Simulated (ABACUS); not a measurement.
Band-structure run of PbI$_{2}$ (part 1 of 2)

PbI$_{2}$ (P-3m1, 3 atoms in the cell), computed with Kohn-Sham DFT of a periodic cell, PBE, spin-orbit coupling, PseudoDojo NC FR 0.4 PBE stringent, no spin polarisation (ABACUS 3.10.1).

The structure derives from an entry of the Crystallography Open Database. It belongs to a series of runs on one base structure; here: bands on the converged density.

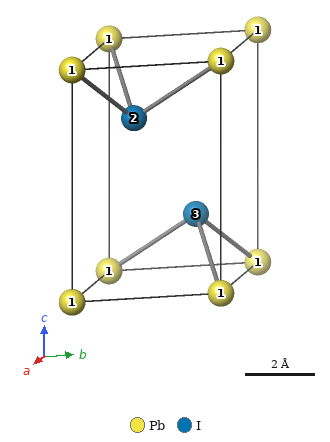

**Figure 1.** The structure as given in the input (ball-and-stick view of the cell of the calculation, seen slightly off an axis; atoms are numbered from 1 in the order of the input). Near neighbours in the crystal (not all of them lie inside the picture): Pb has 6 I at 3.21 Å; I has 3 Pb at 3.21 Å.

## The input
```
INPUT_PARAMETERS
suffix              PbI2
calculation         nscf
basis_type          lcao
pseudo_dir          ./
orbital_dir         ./
symmetry            -1
dft_functional      pbe
ecutwfc             100.0
pseudo_rcut         10
nspin               4
nbands              80
ks_solver           genelpa
smearing_method     fd
smearing_sigma      0.00367493
scf_thr             1e-07
scf_nmax            100
mixing_type         broyden
mixing_beta         0.4
noncolin            0
lspinorb            1
init_chg            file
out_band            1
```

## File STRU
```
ATOMIC_SPECIES
Pb 207.2000 Pb.upf
I 126.9045 I.upf

NUMERICAL_ORBITAL
Pb_confined-atom_8au_3s3p2d.orb
I_confined-atom_8au_2s2p2d.orb

LATTICE_CONSTANT
1.8897261246

LATTICE_VECTORS
4.5550000000 0.0000000000 0.0000000000
-2.2775000000 3.9447457142 0.0000000000
0.0000000000 0.0000000000 6.9770000000

ATOMIC_POSITIONS
Direct

Pb
0.0
1
0.0000000000 0.0000000000 0.0000000000 1 1 1

I
0.0
2
0.6666666667 0.3333333333 0.7350000000 1 1 1
0.3333333333 0.6666666667 0.2650000000 1 1 1
```

## File KPT
```
K_POINTS
12
Line
0.00000000 0.00000000 0.00000000 10 // G
0.50000000 0.00000000 0.00000000 10 // M
0.33333333 0.33333333 0.00000000 10 // K
0.00000000 0.00000000 0.00000000 10 // G
0.00000000 0.00000000 0.50000000 10 // A
0.50000000 0.00000000 0.50000000 10 // L
0.33333333 0.33333333 0.50000000 10 // H
0.00000000 0.00000000 0.50000000 1 // A
0.50000000 0.00000000 0.50000000 10 // L
0.50000000 0.00000000 0.00000000 1 // M
0.33333333 0.33333333 0.00000000 10 // K
0.33333333 0.33333333 0.50000000 1 // H
```

Launch command:
```bash
OMP_NUM_THREADS=1 mpirun -np 4 abacus > log
```

## Output
```
ABACUS v3.10.1

               Atomic-orbital Based Ab-initio Computation at UStc

 ------------------------------------------------------------------------------------

 READING GENERAL INFORMATION
                           global_out_dir = OUT.PbI2/
                           global_in_card = INPUT
                               pseudo_dir = ./
                              orbital_dir = ./
                                    DSIZE = 4
                                    GSIZE = 1

 READING UNITCELL INFORMATION
                                    ntype = 2
                  lattice constant (Bohr) = 1.88973
              lattice constant (Angstrom) = 1

 READING ATOM TYPE 1
                               atom label = Pb
                      L=0, number of zeta = 3
                      L=1, number of zeta = 3
                      L=2, number of zeta = 2
             number of atom for this type = 1
               magnetization of element 1 = [ 0, 0, 0 ]

 READING ATOM TYPE 2
                               atom label = I
                      L=0, number of zeta = 2
                      L=1, number of zeta = 2
                      L=2, number of zeta = 2
             number of atom for this type = 2
               magnetization of element 2 = [ 0, 0, 0 ]

                        TOTAL ATOM NUMBER = 3
DIRECT COORDINATES
    atom                   x                   y                   z     mag                  vx                  vy                  vz
taud_Pb1            0.0000000000        0.0000000000        0.0000000000  0.0000        0.0000000000        0.0000000000        0.0000000000
taud_I1            0.6666666667        0.3333333333        0.7350000000  0.0000        0.0000000000        0.0000000000        0.0000000000
taud_I2            0.3333333333        0.6666666667        0.2650000000  0.0000        0.0000000000        0.0000000000        0.0000000000

                          Volume (Bohr^3) = 846.005
                             Volume (A^3) = 125.365

 Lattice vectors: (Cartesian coordinate: in unit of a_0)
               +4.555                  +0                  +0
              -2.2775            +3.94475                  +0
                   +0                  +0              +6.977
 Reciprocal vectors: (Cartesian coordinate: in unit of 2 pi/a_0)
            +0.219539           +0.126751                  -0
                   -0           +0.253502                  -0
                   +0                  -0           +0.143328
 The esolver type has been set to : ksdft_lcao

                PAO radial cut off (Bohr) = 10

 Read in pseudopotential file is Pb.upf
                     pseudopotential type = NC
          exchange-correlation functional = PBE
                 nonlocal core correction = 1
                        valence electrons = 22
                                     lmax = 2
                           number of zeta = 8
                     number of projectors = 10
                           L of projector = 0
                           L of projector = 0
                           L of projector = 1
                           L of projector = 1
                           L of projector = 1
                           L of projector = 1
                           L of projector = 2
                           L of projector = 2
                           L of projector = 2
                           L of projector = 2
                PAO radial cut off (Bohr) = 10

 Read in pseudopotential file is I.upf
                     pseudopotential type = NC
          exchange-correlation functional = PBE
                 nonlocal core correction = 1
                        valence electrons = 17
                                     lmax = 2
                           number of zeta = 5
                     number of projectors = 10
                           L of projector = 0
                           L of projector = 0
                           L of projector = 1
                           L of projector = 1
                           L of projector = 1
                           L of projector = 1
                           L of projector = 2
                           L of projector = 2
                           L of projector = 2
                           L of projector = 2
     initial pseudo atomic orbital number = 62

 SETUP THE ELECTRONS NUMBER
            electron number of element Pb = 22
      total electron number of element Pb = 22
             electron number of element I = 17
       total electron number of element I = 34
            AUTOSET number of electrons:  = 56
                           occupied bands = 56
                                   NLOCAL = 116
                                   NBANDS = 80
                                   NBANDS = 80
                                   NLOCAL = 116

%%%%%%%%%%%%%%%%%%%%%%%%%%%%%%%%%%%%%%%%%%%%%%%%%%%%%%%%%%%%%%%%%%%%%%%%%%%%%%%%%%%%%%%%%%%%%%%%%%%%%%%%%%
 Warning: the number of valence electrons in pseudopotential > 4 for Pb: [Xe] 4f14 5d10 6s2 6p2
 Warning: the number of valence electrons in pseudopotential > 7 for I: [Kr] 4d10 5s2 5p5
 Pseudopotentials with additional electrons can yield (more) accurate outcomes, but may be less efficient.
 If you're confident that your chosen pseudopotential is appropriate, you can safely ignore this warning.
%%%%%%%%%%%%%%%%%%%%%%%%%%%%%%%%%%%%%%%%%%%%%%%%%%%%%%%%%%%%%%%%%%%%%%%%%%%%%%%%%%%%%%%%%%%%%%%%%%%%%%%%%%

 SETUP THE PLANE WAVE BASIS
 energy cutoff for charge/potential (unit:Ry) = 400
            fft grid for charge/potential = [ 60, 60, 90 ]
                        fft grid division = [ 5, 5, 3 ]
        big fft grid for charge/potential = [ 12, 12, 30 ]
                                     nbxx = 1152
                                     nrxx = 86400

 SETUP PLANE WAVES FOR CHARGE/POTENTIAL
                    number of plane waves = 114323
                         number of sticks = 2053

 PARALLEL PW FOR CHARGE/POTENTIAL
     PROC   COLUMNS(POT)             PW
        1            513          28579
        2            513          28579
        3            514          28586
        4            513          28579
 --------------- sum -------------------
        4           2053         114323
                            number of |g| = 4704
                                  max |g| = 36.1696
                                  min |g| = 0.0642631

----------- Double Check Mixing Parameters Begin ------------
mixing_type: broyden
mixing_beta: 0.4
mixing_gg0: 1
mixing_gg0_min: 0.1
mixing_beta_mag: 1.6
mixing_gg0_mag: 0
mixing_ndim: 8
----------- Double Check Mixing Parameters End ------------

 SETUP K-POINTS
                                    nspin = 4
                                   nkstot = 93
K-POINTS DIRECT COORDINATES
 KPOINTS    DIRECT_X    DIRECT_Y    DIRECT_Z  WEIGHT
       1  0.00000000  0.00000000  0.00000000  1.0000
       2  0.05000000  0.00000000  0.00000000  1.0000
       3  0.10000000  0.00000000  0.00000000  1.0000
       4  0.15000000  0.00000000  0.00000000  1.0000
       5  0.20000000  0.00000000  0.00000000  1.0000
       6  0.25000000  0.00000000  0.00000000  1.0000
       7  0.30000000  0.00000000  0.00000000  1.0000
       8  0.35000000  0.00000000  0.00000000  1.0000
       9  0.40000000  0.00000000  0.00000000  1.0000
      10  0.45000000  0.00000000  0.00000000  1.0000
      11  0.50000000  0.00000000  0.00000000  1.0000
      12  0.48333333  0.03333333  0.00000000  1.0000
      13  0.46666667  0.06666667  0.00000000  1.0000
      14  0.45000000  0.10000000  0.00000000  1.0000
      15  0.43333333  0.13333333  0.00000000  1.0000
      16  0.41666666  0.16666666  0.00000000  1.0000
      17  0.40000000  0.20000000  0.00000000  1.0000
      18  0.38333333  0.23333333  0.00000000  1.0000
      19  0.36666666  0.26666666  0.00000000  1.0000
      20  0.35000000  0.30000000  0.00000000  1.0000
      21  0.33333333  0.33333333  0.00000000  1.0000
      22  0.30000000  0.30000000  0.00000000  1.0000
      23  0.26666666  0.26666666  0.00000000  1.0000
      24  0.23333333  0.23333333  0.00000000  1.0000
      25  0.20000000  0.20000000  0.00000000  1.0000
      26  0.16666666  0.16666666  0.00000000  1.0000
      27  0.13333333  0.13333333  0.00000000  1.0000
      28  0.10000000  0.10000000  0.00000000  1.0000
      29  0.06666667  0.06666667  0.00000000  1.0000
      30  0.03333333  0.03333333  0.00000000  1.0000
[... 63 further k points ...]

           k-point number in this process = 93
       minimum distributed K point number = 93

[... K-POINTS CARTESIAN COORDINATES: 93 rows ...]

[... K-POINTS DIRECT COORDINATES: 93 rows ...]

 SETUP PLANE WAVES FOR WAVE FUNCTIONS
     energy cutoff for wavefunc (unit:Ry) = 100
              fft grid for wave functions = [ 60, 60, 90 ]
                    number of plane waves = 16839
                         number of sticks = 571

 PARALLEL PW FOR WAVE FUNCTIONS
     PROC   COLUMNS(POT)             PW
        1            142           4210
        2            144           4210
        3            143           4211
        4            142           4208
 --------------- sum -------------------
        4            571          16839

 SET NONLOCAL PSEUDOPOTENTIAL PROJECTORS
 SET NONLOCAL PSEUDOPOTENTIAL PROJECTORS
 max number of nonlocal projetors among all species is 10

 -------------------------------------------
 NONSELF-CONSISTENT
 -------------------------------------------

 SETUP SEARCHING RADIUS FOR PROGRAM TO SEARCH ADJACENT ATOMS
                  longest orb rcut (Bohr) = 8
   longest nonlocal projector rcut (Bohr) = 2.02
                     search radius (Bohr) = 20
              searching radius is (Bohr)) = 20
         searching radius unit is (Bohr)) = 1.89
                         PeriodicBoundary = 1
                        Radius(unit:lat0) = 10.6
                                   glayer = [ 4, 4, 3 ]
                             glayer_minus = [ 3, 3, 2 ]

Find the coordinate range of the input atom(unit:lat0).
                                  min_tau = [ -20.5, -11.8, -14 ]
                                  max_tau = [ 22.8, 14.5, 19.1 ]
                                BoxNumber = [ 7, 7, 5 ]

 SETUP EXTENDED REAL SPACE GRID FOR GRID INTEGRATION
                          real space grid = [ 60, 60, 90 ]
                 big cell numbers in grid = [ 12, 12, 30 ]
             meshcell numbers in big cell = [ 5, 5, 3 ]
                        extended fft grid = [ 13, 13, 19 ]
                dimension of extened grid = [ 39, 39, 69 ]
                            UnitCellTotal = 75
              Atom number in sub-FFT-grid = 3
    Local orbitals number in sub-FFT-grid = 116
                                ParaV.nnr = 81420
                                 init_chg = file
 try to read charge from file
 Read in the charge density: OUT.PbI2//PbI2-CHARGE-DENSITY.restart

 LCAO ALGORITHM --------------- ION=   1  ELEC=   1--------------------------------
[... levels at 93 k points of this process ...]

total magnetism (Bohr mag/cell)	4.87657e-13	1.43308e-13	2.28009e-13
       absolute magnetism (Bohr mag/cell) = 2.54494e-12

 Density error is 0.00000000000
----------------------------------------------------------
     Energy           Rydberg                 eV
----------------------------------------------------------
 E_KohnSham     -916.6535600918      -12471.7115092339
 E_KS(sigma->0) -916.6535600910      -12471.7115092236
 E_Harris       -916.6535600918      -12471.7115092339
 E_band         -113.9462436292      -1550.3181790529
 E_one_elec     -582.9956411258      -7932.0626284735
 E_Hartree      290.1602061527       3947.8321365318
 E_xc           -190.3598209160      -2589.9782347167
 E_Ewald        -433.4583042013      -5897.5027825549
 E_entropy(-TS) -0.0000000015        -0.0000000205
 E_descf        0.0000000000         0.0000000000
 E_exx          0.0000000000         0.0000000000
 E_Fermi        0.5099038154         6.9375973219
----------------------------------------------------------

 charge density convergence is achieved
 final etot is -12471.711509 eV
 EFERMI = 6.9375973219 eV

 STATE ENERGY(eV) AND OCCUPATIONS    NSPIN == 4
 1/93 kpoint (Cartesian) = 0.0000 0.0000 0.0000 (3578 pws)
       1       -132.814      0.0107527
       2       -132.814      0.0107527
       3       -89.9090      0.0107527
       4       -89.9090      0.0107527
       5       -68.5766      0.0107527
       6       -68.5766      0.0107527
       7       -68.5714      0.0107527
       8       -68.5714      0.0107527
       9       -38.9203      0.0107527
      10       -38.9203      0.0107527
      11       -38.9198      0.0107527
      12       -38.9198      0.0107527
      13       -38.9176      0.0107527
      14       -38.9176      0.0107527
      15       -38.9176      0.0107527
      16       -38.9176      0.0107527
      17       -37.2096      0.0107527
      18       -37.2096      0.0107527
      19       -37.2094      0.0107527
      20       -37.2094      0.0107527
      21       -37.2092      0.0107527
      22       -37.2092      0.0107527
      23       -37.2089      0.0107527
      24       -37.2089      0.0107527
      25       -37.2061      0.0107527
      26       -37.2061      0.0107527
      27       -37.2059      0.0107527
      28       -37.2059      0.0107527
      29       -11.6644      0.0107527
      30       -11.6644      0.0107527
      31       -11.6573      0.0107527
      32       -11.6573      0.0107527
      33       -9.12559      0.0107527
      34       -9.12559      0.0107527
      35       -9.11151      0.0107527
      36       -9.11151      0.0107527
      37       -9.10073      0.0107527
      38       -9.10073      0.0107527
      39       -6.24576      0.0107527
      40       -6.24576      0.0107527
      41       -5.49206      0.0107527
      42       -5.49206      0.0107527
      43      -0.907555      0.0107527
      44      -0.907555      0.0107527
      45        4.26399      0.0107527
      46        4.26399      0.0107527
      47        4.33356      0.0107527
      48        4.33356      0.0107527
      49        5.15273      0.0107527
      50        5.15273      0.0107527
      51        5.34780      0.0107527
      52        5.34780      0.0107527
      53        5.36243      0.0107527
      54        5.36243      0.0107527
      55        5.57946      0.0107527
      56        5.57946      0.0107527
      57        7.93299    2.42998e-11
      58        7.93299    2.42998e-11
      59        9.38941    5.43725e-24
      60        9.38941    5.43725e-24
      61        9.98039    4.00122e-29
      62        9.98039    4.00122e-29
      63        12.9661    4.66078e-55
      64        12.9661    4.66078e-55
      65        13.8806    5.31670e-63
      66        13.8806    5.31670e-63
      67        14.1698    1.63587e-65
      68        14.1698    1.63587e-65
      69        14.2589    2.74851e-66
      70        14.2589    2.74851e-66
      71        15.1269    7.94009e-74
      72        15.1269    7.94009e-74
      73        15.1503    4.97768e-74
      74        15.1503    4.97768e-74
      75        15.7245    5.12388e-79
      76        15.7245    5.12388e-79
      77        16.2766    8.19616e-84
      78        16.2766    8.19616e-84
      79        16.3643    1.41927e-84
      80        16.3643    1.41927e-84
```
